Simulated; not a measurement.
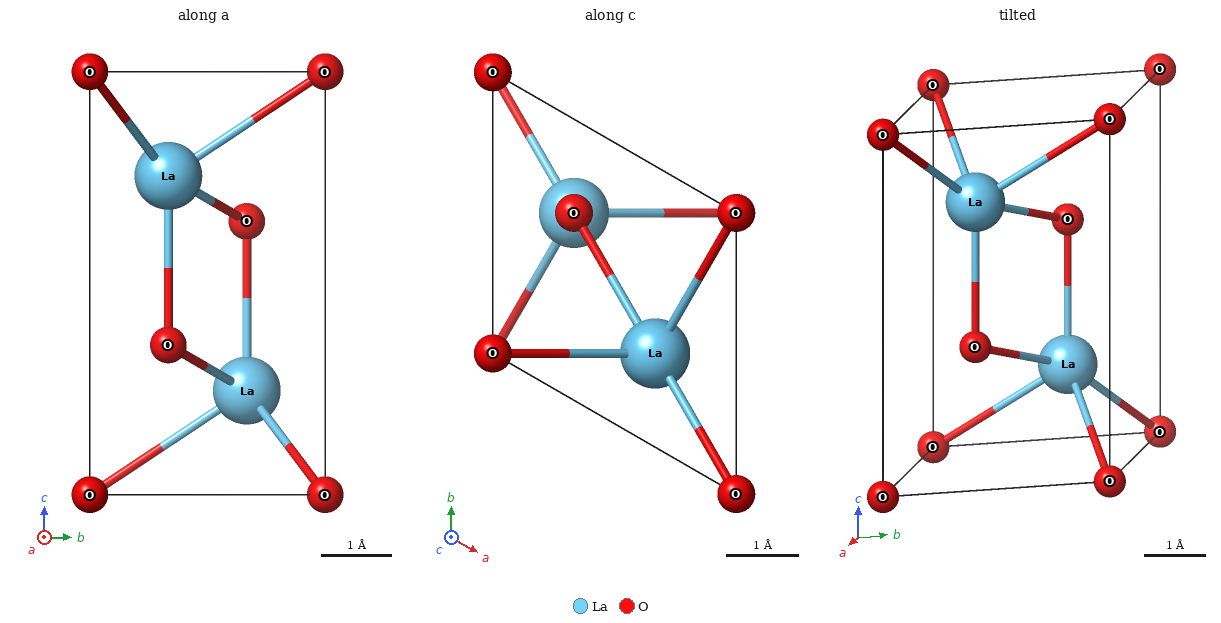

Crystal structure, ball-and-stick style, seen along the a axis, along the c axis and slightly off an axis. The parallelepiped is the conventional unit cell.

Edges and angles: a = 3.935 Å, b = 3.935 Å, c = 6.126 Å, α = 90.00°, β = 90.00°, γ = 120.00°.

Pairs joined by sticks: La–O up to 2.98 Å (cut-off distances).

Question: Find the formula by counting the atoms in the cell.

Answer: La₂O₃. The cell holds 2 La, 3 O, counting shared atoms by their share.

Question: Which space group does it belong to?

Answer: P-3m1 (No. 164), with La on 2d, O on 2d and O on 1a.

Question: What is the topology of the bonding, in broad terms?

Answer: The bonds build a three-dimensional framework.

It derives from a structure listed in the Materials Project. It is drawn as it came out of a relaxation with DFT, r2SCAN, plane waves, PAW.

The r2SCAN relaxation behind this (15 atoms in its input) took 82 s of wall time on one NVIDIA H100 GPU, with 2 threads of AMD EPYC 7R13 (Zen 3). The host was shared with other jobs. The program was a development build.
